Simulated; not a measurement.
**BaWO₄: density, localisation and related maps**

The calculation's input:

```
crystal:
  lattice:
    - [-2.833365905, 2.833365905, 6.36926687]
    - [2.833365905, -2.833365905, 6.36926687]
    - [2.833365905, 2.833365905, -6.36926687]
  atoms:
    - { symbol: Ba, position: [0.25, 0.75, 0.5] }
    - { symbol: Ba, position: [0.5, 0.5, 0.0] }
    - { symbol: W, position: [0.75, 0.25, 0.5] }
    - { symbol: W, position: [0.0, 0.0, 0.0] }
    - { symbol: O, position: [0.15214477, 0.04689186, 0.35623995] }
    - { symbol: O, position: [0.69065191, 0.79590482, 0.64376005] }
    - { symbol: O, position: [0.05934809, 0.45409518, 0.85623995] }
    - { symbol: O, position: [0.54590482, 0.40214477, 0.60525291] }
    - { symbol: O, position: [0.20409518, 0.84785523, 0.89474709] }
    - { symbol: O, position: [0.95310814, 0.30934809, 0.10525291] }
    - { symbol: O, position: [0.79689186, 0.94065191, 0.39474709] }
    - { symbol: O, position: [0.59785523, 0.20310814, 0.14376005] }
scf:
  occupations: { method: fixed }
output:
  forces: true
  stress: true
  eigenvalues: true
  write_density: true
  write_potential: true
  elf: true
  volumetric_format: npy
kpoints:
  mp_grid: { grid: [3, 3, 3] }
hamiltonian:
  xc: r2scan
relax:
  f_tol: 0.005
  max_steps: 60
```

Run with:

```sh
dft run input.yaml --threads 8 --pin off --max-ram 32768MiB --backend cpu --events-out ev --progress --plain --runs-dir out
```

Below, planes, directions and counts refer to the conventional cell (a = 5.67 Å, b = 5.67 Å, c = 12.74 Å, α = 90.00°, β = 90.00°, γ = 90.00°).

The fields are those of the run's last geometry, not of the input's.

Space group I4₁/a; a cell that goes back to a database of computed crystals (as listed there, or changed since), not necessarily the ambient phase.

All numbers below come from an electronic-structure code, DFT r2SCAN, scalar-relativistic, plane waves, PAW.

The density is the valence pseudo-density of a PAW calculation; it isn't the true density close to the nuclei.

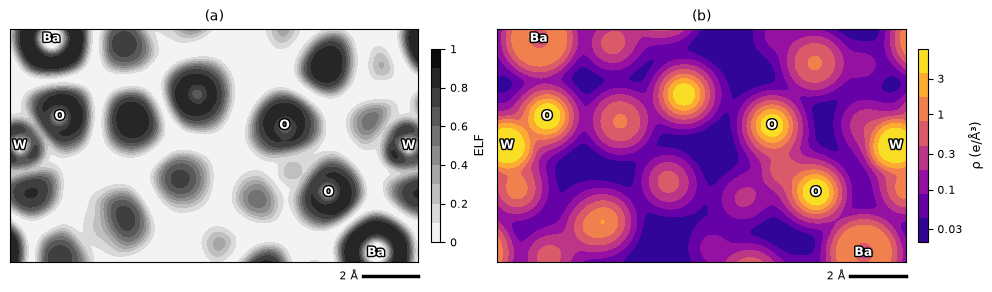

Figure 1. (a) electron localisation function; (b) valence electron density on the (111) plane of the conventional cell.

What do the fields say about this system?

- The section cuts through Ba, W and O sites.
- Atoms just off the plane (O, 0.3 Å away) can leave unmarked features too.
- W–O (1.78 Å): ρ is about 1.6 e/Å³ halfway; the ELF peaks at about 0.75 in the valence shell of O, 0.5 Å from its nucleus, and drops to about 0.30 between the two atoms.
- Ba–O (2.76 Å): the density is about 0.21 e/Å³ at the midpoint, with its minimum of 0.18 e/Å³ about 1.5 Å from Ba; the ELF is about 0.15 at the midpoint: a largely ionic contact.
- Ba–O (2.81 Å): the density is about 0.19 e/Å³ at the midpoint, with its minimum of 0.16 e/Å³ about 1.5 Å from Ba; the ELF is about 0.10 at the midpoint: an ionic contact with no shared pair.
- Between the atoms the lowest density in this plane is 0.009 e/Å³.
- The features right at Ba and W lie inside the PAW spheres, where the map follows smoothed inner orbitals and isn't to be read closely.

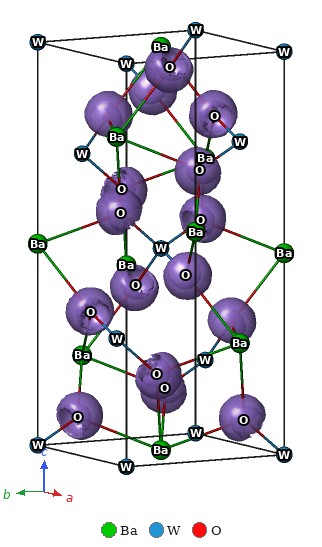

Figure 2. Isosurface of the ELF at 0.8 (purple), seen at an oblique angle. Only the valence region is drawn (cores and ρ < 0.01 e/Å³ removed). Sticks mark near contacts.

What do the ELF domains correspond to?

The ELF exceeds this value in 16 regions wrapped around O (the valence shell of each), counted in one cell of 24 atoms. Any copies at cell faces, edges or corners count once.

Metal or insulator at this level of theory?

It is gapped, with a Kohn–Sham gap of 5.3 eV at the computed k-points (the band edges may lie off the mesh, which would make the gap smaller).

Timing: the r2SCAN relaxation behind this (12 atoms in its input) took 31 s of wall time on 8 threads of Intel Xeon at 2.5 GHz (Skylake/Cascade Lake), with a peak memory of 1.8 GiB. The host was shared with other jobs. The program was a development build.
